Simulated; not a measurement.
# Ge$_{5}$H$_{2}$: geometry relaxation (part 3 of 3)

Ge$_{5}$H$_{2}$ (slab, 28 atoms in the cell); DFT LDA, scalar-relativistic, plane waves, PAW, no spin polarisation; cutoff 420 eV, 3×3×1 k-mesh, Gaussian smearing of 0.05 eV. The structure derives from an entry of the Crystallography Open Database. The input holds or restrains some coordinates.

## Output, continued
```
  k-point 3: bands = ["-24.6675", "-24.6444", "-24.6182", "-24.6045", "-24.5793", "-24.5674", "-24.5545", "-24.5496", "-24.5395", "-24.5373", "-24.5342", "-24.5299", "-24.5282", "-24.5209", "-24.5176", "-24.4976", "-24.4933", "-24.4857", "-24.4790", "-24.4683", "-24.4539", "-24.4485", "-24.4474", "-24.4465", "-24.4387", "-24.4329", "-24.4304", "-24.4227", "-24.4139", "-24.4081", "-24.3947", "-24.3938", "-24.3721", "-24.3596", "-24.3536", "-24.3405", "-24.3320", "-24.3304", "-24.3260", "-24.3228",
      "-24.3200", "-24.3123", "-24.3087", "-24.3077", "-24.3017", "-24.2968", "-24.2913", "-24.2878", "-24.2824", "-24.2794", "-24.2724", "-24.2682", "-24.2628", "-24.2608", "-24.2535", "-24.2514", "-24.2465", "-24.2433", "-24.2363", "-24.2341", "-24.2293", "-24.2196", "-24.2134", "-24.2070", "-24.1994", "-24.1928", "-24.1868", "-24.1833", "-24.1744", "-24.1712", "-24.1590", "-24.1438", "-24.1430", "-24.1409", "-24.1342", "-24.1321", "-24.1284", "-24.1228", "-24.1185", "-24.1156",
      "-24.1148", "-24.1024", "-24.0971", "-24.0883", "-24.0862", "-24.0858", "-24.0836", "-24.0709", "-24.0698", "-24.0666", "-24.0557", "-24.0513", "-24.0447", "-24.0350", "-24.0239", "-23.9532", "-23.9485", "-23.9419", "-23.9329", "-23.9264", "-11.9255", "-11.2299", "-11.0184", "-10.5840", "-10.4168", "-10.1136", "-9.9295", "-9.5078", "-9.0317", "-8.7754", "-8.6141", "-8.2969", "-7.5357", "-7.0828", "-6.9287", "-6.5104", "-6.1897", "-5.8345", "-5.4742", "-4.8386",
      "-4.6264", "-4.4698", "-3.8847", "-3.7441", "-3.4293", "-3.2316", "-3.1955", "-3.1340", "-3.0460", "-2.8688", "-2.7800", "-2.4197", "-2.2527", "-2.1303", "-1.9713", "-1.8904", "-1.7452", "-1.6876", "-1.4723", "-1.3102", "-1.1205", "-1.0178", "-0.4458", "-0.1042", "0.5429", "1.3902", "1.8270", "2.0328", "2.2192", "2.5421", "2.5914", "2.7522", "2.8521", "3.0718", "3.1882", "3.2177", "3.3426", "3.5353", "3.5938", "3.6385",
      "3.6978", "3.9049", "4.1096", "4.2081", "4.2911", "4.3225", "4.5849", "4.6380", "4.7648", "4.8698", "4.9769", "5.1606", "5.2142"]
--- Relaxed structure (3 steps of the walk, 3 accepted, 0 SCFs on fresh bases) ---
  F+E_penalty+E_count = -84431.56594511 eV   max|allowed force component| = 1.849e-2 eV/Å
  atoms:
    - { symbol: Ge, position: [0.5, 0.5, 0.253192968] }
    - { symbol: Ge, position: [0.5, 0.0, 0.253192968] }
    - { symbol: Ge, position: [0.0, 0.5, 0.253192968] }
    - { symbol: Ge, position: [0.0, 0.0, 0.253192968] }
    - { symbol: Ge, position: [0.7500000000000001, 0.5, 0.325720406] }
    - { symbol: Ge, position: [0.7500000000000001, 0.0, 0.325720406] }
    - { symbol: Ge, position: [0.25, 0.5, 0.325720406] }
    - { symbol: Ge, position: [0.25, 0.0, 0.325720406] }
    - { symbol: Ge, position: [0.7478020773026691, 0.7482687042467103, 0.3994405622414283] }
    - { symbol: Ge, position: [0.7478020773026691, 0.25173129575328995, 0.3994405622414283] }
    - { symbol: Ge, position: [0.2511357522073554, 0.7493698904767313, 0.39597109181076723] }
    - { symbol: Ge, position: [0.2511357522073554, 0.25063010952326875, 0.39597109181076723] }
    - { symbol: Ge, position: [-0.0001623076572442838, 0.7226500454626962, 0.4714494204371225] }
    - { symbol: Ge, position: [-0.0001623076572442838, 0.277349954537304, 0.4714494204371225] }
    - { symbol: Ge, position: [0.49722448453763557, 0.7260084235125656, 0.47260611680810366] }
    - { symbol: Ge, position: [0.49722448453763557, 0.27399157648743455, 0.47260611680810366] }
    - { symbol: Ge, position: [0.09923474156107139, 0.0, 0.4951144324] }
    - { symbol: Ge, position: [0.09529322802101119, 0.5, 0.5518790661000001] }
    - { symbol: Ge, position: [0.4028917793416578, 0.0, 0.508823691049077] }
    - { symbol: Ge, position: [0.4299150160568021, 0.5, 0.5567250146652132] }
    - { symbol: H, position: [0.5090621173000001, 0.6542935074, 0.20559867520000003] }
    - { symbol: H, position: [0.5090621173000001, 0.3457064926000001, 0.20559867520000003] }
    - { symbol: H, position: [0.5090621173000001, 0.1542935074, 0.20559867520000003] }
    - { symbol: H, position: [0.5090621173000001, -0.1542935074, 0.20559867520000003] }
    - { symbol: H, position: [-0.009062117300000002, 0.3457064926000001, 0.20559867520000003] }
    - { symbol: H, position: [-0.009062117300000002, 0.6542935074, 0.20559867520000003] }
    - { symbol: H, position: [-0.009062117300000002, -0.1542935074, 0.20559867520000003] }
    - { symbol: H, position: [-0.009062117300000002, 0.1542935074, 0.20559867520000003] }
```

## Trajectory as extended XYZ (Å, eV, eV/Å), 3 frames, from step=1 to step=3
```
28
Lattice="7.9505 0.0000 0.0000 0.0000 7.9505 0.0000 0.0000 0.0000 19.3783" Properties=species:S:1:pos:R:3:forces:R:3 step=1 energy=-84431.50198
Ge    3.9752    3.9752    4.9064    0.1038   0.0000   0.2222
Ge    3.9752    0.0000    4.9064    0.0415   0.0000   0.2039
Ge    0.0000    3.9752    4.9064   -0.0931   0.0000   0.2597
Ge    0.0000    0.0000    4.9064   -0.0608   0.0000   0.2706
Ge    5.9628    3.9752    6.3119   -0.0936   0.0000  -0.1370
Ge    5.9628    0.0000    6.3119   -0.0219   0.0000   0.0971
Ge    1.9876    3.9752    6.3119    0.0402   0.0000  -0.8575
Ge    1.9876    0.0000    6.3119    0.0790   0.0000  -0.7601
Ge    5.9250    5.9495    7.7337    0.0218   0.0244  -0.0015
Ge    5.9250    2.0009    7.7337    0.0218  -0.0244  -0.0015
Ge    2.0076    5.9563    7.6613   -0.0481   0.0144   0.0453
Ge    2.0076    1.9942    7.6613   -0.0481  -0.0144   0.0453
Ge   -0.0070    5.7740    9.0920    0.2599  -0.3538   0.4052
Ge   -0.0070    2.1764    9.0920    0.2599   0.3538   0.4052
Ge    3.9451    5.7762    9.1632    0.0240  -0.0565   0.0036
Ge    3.9451    2.1742    9.1632    0.0240   0.0565   0.0036
Ge    0.8155    0.0000    9.5945   -0.1601   0.0000   0.4056
Ge    0.8683    3.9752   10.6945   -0.5745   0.0000  -0.6601
Ge    3.2141    0.0000    9.8757    0.0116   0.0000  -0.0005
Ge    3.4498    3.9752   10.8016    0.2000   0.0000  -0.0182
H     4.0473    5.2019    3.9841   -0.0531  -0.0097  -0.0045
H     4.0473    2.7485    3.9841   -0.0531   0.0097  -0.0045
H     4.0473    1.2267    3.9841   -0.0108  -0.0071   0.0101
H     4.0473   -1.2267    3.9841   -0.0108   0.0071   0.0101
H    -0.0720    2.7485    3.9841    0.0443   0.0089   0.0026
H    -0.0720    5.2019    3.9841    0.0443  -0.0089   0.0026
H    -0.0720   -1.2267    3.9841    0.0260   0.0030   0.0263
H    -0.0720    1.2267    3.9841    0.0260  -0.0030   0.0263
28
Lattice="7.9505 0.0000 0.0000 0.0000 7.9505 0.0000 0.0000 0.0000 19.3783" Properties=species:S:1:pos:R:3:forces:R:3 step=2 energy=-84431.56326
Ge    3.9752    3.9752    4.9064    0.1338   0.0000   0.2544
Ge    3.9752    0.0000    4.9064    0.0503   0.0000   0.2364
Ge    0.0000    3.9752    4.9064   -0.1124   0.0000   0.2594
Ge    0.0000    0.0000    4.9064   -0.0646   0.0000   0.2597
Ge    5.9628    3.9752    6.3119   -0.0641   0.0000  -0.0542
Ge    5.9628    0.0000    6.3119    0.0458   0.0000   0.2012
Ge    1.9876    3.9752    6.3119   -0.0058   0.0000  -0.8209
Ge    1.9876    0.0000    6.3119   -0.0002   0.0000  -0.7157
Ge    5.9484    5.9485    7.7474   -0.0180   0.0022  -0.0335
Ge    5.9484    2.0020    7.7474   -0.0180  -0.0022  -0.0335
Ge    1.9903    5.9555    7.6723    0.0168   0.0356  -0.0120
Ge    1.9903    1.9950    7.6723    0.0168  -0.0356  -0.0120
Ge    0.0028    5.7432    9.1439   -0.0523  -0.0054  -0.0412
Ge    0.0028    2.2072    9.1439   -0.0523   0.0054  -0.0412
Ge    3.9452    5.7740    9.1545    0.0433  -0.0083   0.0111
Ge    3.9452    2.1764    9.1545    0.0433   0.0083   0.0111
Ge    0.7806    0.0000    9.5945    0.0199   0.0000   0.4920
Ge    0.7763    3.9752   10.6945   -0.0528   0.0000  -0.0472
Ge    3.1911    0.0000    9.8565    0.0386   0.0000   0.0083
Ge    3.4186    3.9752   10.7842    0.0317   0.0000   0.0086
H     4.0473    5.2019    3.9841   -0.0637  -0.0079  -0.0024
H     4.0473    2.7485    3.9841   -0.0637   0.0079  -0.0024
H     4.0473    1.2267    3.9841   -0.0135  -0.0042   0.0157
H     4.0473   -1.2267    3.9841   -0.0135   0.0042   0.0157
H    -0.0720    2.7485    3.9841    0.0514   0.0083   0.0002
H    -0.0720    5.2019    3.9841    0.0514  -0.0083   0.0002
H    -0.0720   -1.2267    3.9841    0.0259   0.0047   0.0211
H    -0.0720    1.2267    3.9841    0.0259  -0.0047   0.0211
28
Lattice="7.9505 0.0000 0.0000 0.0000 7.9505 0.0000 0.0000 0.0000 19.3783" Properties=species:S:1:pos:R:3:forces:R:3 step=3 energy=-84431.56594
Ge    3.9752    3.9752    4.9064    0.1319   0.0000   0.2498
Ge    3.9752    0.0000    4.9064    0.0497   0.0000   0.2294
Ge    0.0000    3.9752    4.9064   -0.1135   0.0000   0.2623
Ge    0.0000    0.0000    4.9064   -0.0656   0.0000   0.2616
Ge    5.9628    3.9752    6.3119   -0.0702   0.0000  -0.0936
Ge    5.9628    0.0000    6.3119    0.0276   0.0000   0.1575
Ge    1.9876    3.9752    6.3119    0.0090   0.0000  -0.8086
Ge    1.9876    0.0000    6.3119    0.0209   0.0000  -0.7379
Ge    5.9454    5.9491    7.7405    0.0058   0.0073  -0.0026
Ge    5.9454    2.0014    7.7405    0.0058  -0.0073  -0.0026
Ge    1.9966    5.9578    7.6732    0.0020   0.0103   0.0020
Ge    1.9966    1.9926    7.6732    0.0020  -0.0103   0.0020
Ge   -0.0013    5.7454    9.1359    0.0000   0.0080  -0.0153
Ge   -0.0013    2.2051    9.1359    0.0000  -0.0080  -0.0153
Ge    3.9532    5.7721    9.1583    0.0101  -0.0072   0.0049
Ge    3.9532    2.1784    9.1583    0.0101   0.0072   0.0049
Ge    0.7890    0.0000    9.5945    0.0024   0.0000   0.4920
Ge    0.7576    3.9752   10.6945   -0.0185   0.0000  -0.0532
Ge    3.2032    0.0000    9.8601   -0.0065   0.0000   0.0018
Ge    3.4180    3.9752   10.7884   -0.0090   0.0000  -0.0102
H     4.0473    5.2019    3.9841   -0.0627  -0.0081  -0.0028
H     4.0473    2.7485    3.9841   -0.0627   0.0081  -0.0028
H     4.0473    1.2267    3.9841   -0.0132  -0.0053   0.0147
H     4.0473   -1.2267    3.9841   -0.0132   0.0053   0.0147
H    -0.0720    2.7485    3.9841    0.0521   0.0087   0.0008
H    -0.0720    5.2019    3.9841    0.0521  -0.0087   0.0008
H    -0.0720   -1.2267    3.9841    0.0269   0.0052   0.0224
H    -0.0720    1.2267    3.9841    0.0269  -0.0052   0.0224
```

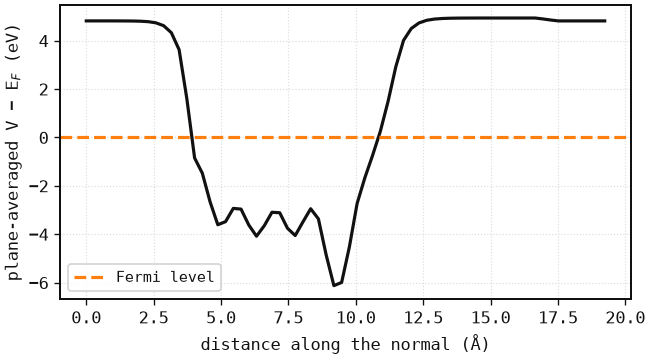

Figure 1. Plane average of the electrostatic potential energy of an electron across the cell, from the Fermi level. The vacuum level lies 4.94 eV above the Fermi level on the upper side and 4.82 eV on the lower.

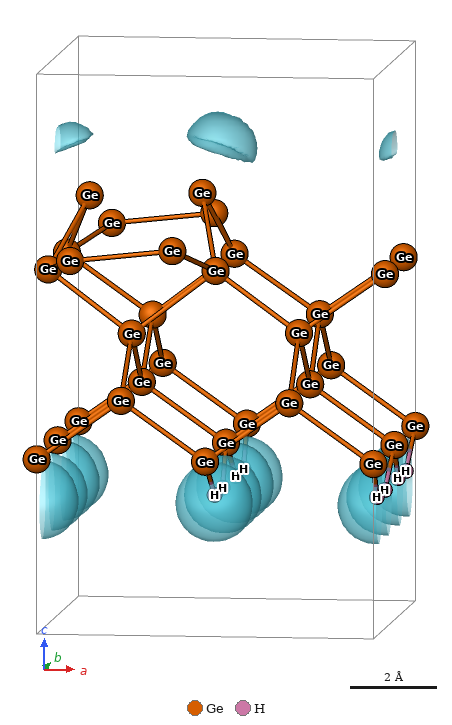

Figure 2. Isosurface of the ELF at 0.8 (cyan), seen at an oblique angle. Core shells and regions of very low density are left out. Sticks mark near contacts. Profiles from the grid: Ge–H (1.54 Å): the ELF climbs to about 1 towards the hydrogen, as it does in any bond to H. Ge–Ge (2.39 Å): the ELF peaks at about 0.70 between the atoms. The fields are those of the smooth PAW valence density.

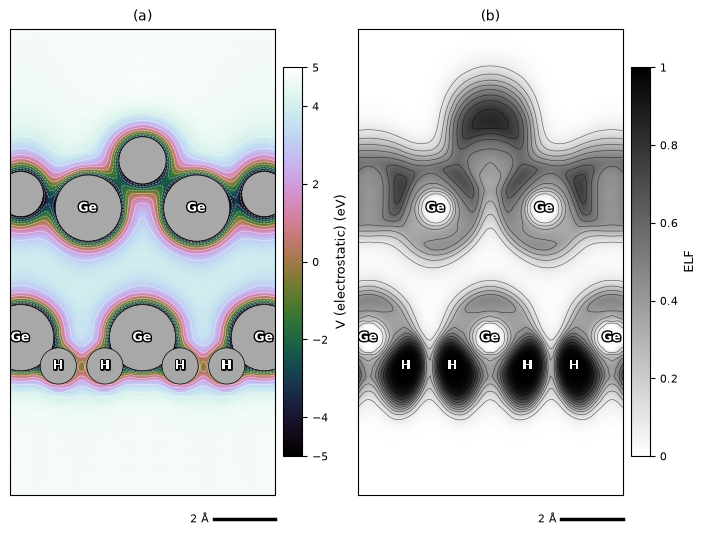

Figure 3. (a) electrostatic potential energy of an electron; (b) electron localisation function on the (100) plane of the calculation cell, a cut from vacuum to vacuum. Grey discs, where drawn, cover atomic cores. Ge–H (1.54 Å): the ELF climbs to about 1 towards the hydrogen.

This output came from the following input.

## Input file
```yaml
crystal:
  lattice:
    - [7.9504584305, 0.0, 0.0]
    - [0.0, 7.9504584305, 0.0]
    - [0.0, 0.0, 19.3782629924]
  atoms:
    - { symbol: Ge, position: [0.5, 0.5, 0.253192968] }
    - { symbol: Ge, position: [0.5, 0.0, 0.253192968] }
    - { symbol: Ge, position: [0.0, 0.5, 0.253192968] }
    - { symbol: Ge, position: [0.0, 0.0, 0.253192968] }
    - { symbol: Ge, position: [0.75, 0.5, 0.325720406] }
    - { symbol: Ge, position: [0.75, 0.0, 0.325720406] }
    - { symbol: Ge, position: [0.25, 0.5, 0.325720406] }
    - { symbol: Ge, position: [0.25, 0.0, 0.325720406] }
    - { symbol: Ge, position: [0.7452431033, 0.7483263232, 0.3990916079] }
    - { symbol: Ge, position: [0.7452431033, 0.2516736768, 0.3990916079] }
    - { symbol: Ge, position: [0.2525199109, 0.7491732331, 0.3953543974] }
    - { symbol: Ge, position: [0.2525199109, 0.2508267669, 0.3953543974] }
    - { symbol: Ge, position: [-0.0008748483, 0.7262501568, 0.4691832229] }
    - { symbol: Ge, position: [-0.0008748483, 0.2737498432, 0.4691832229] }
    - { symbol: Ge, position: [0.4962131186, 0.7265264075, 0.4728585169] }
    - { symbol: Ge, position: [0.4962131186, 0.2734735925, 0.4728585169] }
    - { symbol: Ge, position: [0.1025718767, 0.0, 0.4951144324] }
    - { symbol: Ge, position: [0.1092195715, 0.5, 0.5518790661] }
    - { symbol: Ge, position: [0.4042628879, 0.0, 0.50962924] }
    - { symbol: Ge, position: [0.433909599, 0.5, 0.5574085428] }
    - { symbol: H, position: [0.5090621173, 0.6542935074, 0.2055986752] }
    - { symbol: H, position: [0.5090621173, 0.3457064926, 0.2055986752] }
    - { symbol: H, position: [0.5090621173, 0.1542935074, 0.2055986752] }
    - { symbol: H, position: [0.5090621173, -0.1542935074, 0.2055986752] }
    - { symbol: H, position: [-0.0090621173, 0.3457064926, 0.2055986752] }
    - { symbol: H, position: [-0.0090621173, 0.6542935074, 0.2055986752] }
    - { symbol: H, position: [-0.0090621173, -0.1542935074, 0.2055986752] }
    - { symbol: H, position: [-0.0090621173, 0.1542935074, 0.2055986752] }
basis:
  ecutwfc: 420
kpoints:
  mp_grid: { grid: [3, 3, 1] }
hamiltonian:
  xc: lda
scf:
  occupations: { method: gaussian, width: 0.05 }
output:
  forces: true
  eigenvalues: true
  write_density: true
  write_potential: true
  elf: true
  volumetric_format: npy
relax:
  adjacent_minimum: "off"
  f_tol: 0.03
  max_steps: 30
  constraints:
    - { sites: [0, 1, 2, 3, 4, 5, 6, 7, 20, 21, 22, 23, 24, 25, 26, 27] }
    - { sites: [16, 17], fix: z }
efield:
  axis: 3
  dipole_correction: true
  ramp_width: 0.04
```

Launched with:
```bash
dft run input.yaml --threads 4 --pin off --max-ram 12288MiB --backend cpu --events-out ev --progress --plain --runs-dir out
```

## Results in brief

- outcome: converged under the restraints of the input
- electrons treated: 288
- free energy: −84431.5659 eV
- work function, top face: 4.94 eV
- work function, bottom face: 4.82 eV
- Fermi energy: −0.100 eV
- gap on the k-point mesh: none (metallic)
- final volume: 1224.90 Å³
- work function (upper face): 4.94 eV
- largest force (length of the vector) at the end, held atoms and coordinates included: 0.809 eV/Å
- hardware: 4 threads of Intel Xeon (Granite Rapids), 16 GiB of memory available, shared host
- wall time: 57 s (CPU time 3.3 min)
- peak memory: 3.4 GiB

## Remarks

The program warns: the exchange-correlation potential is rough where the density is thin.
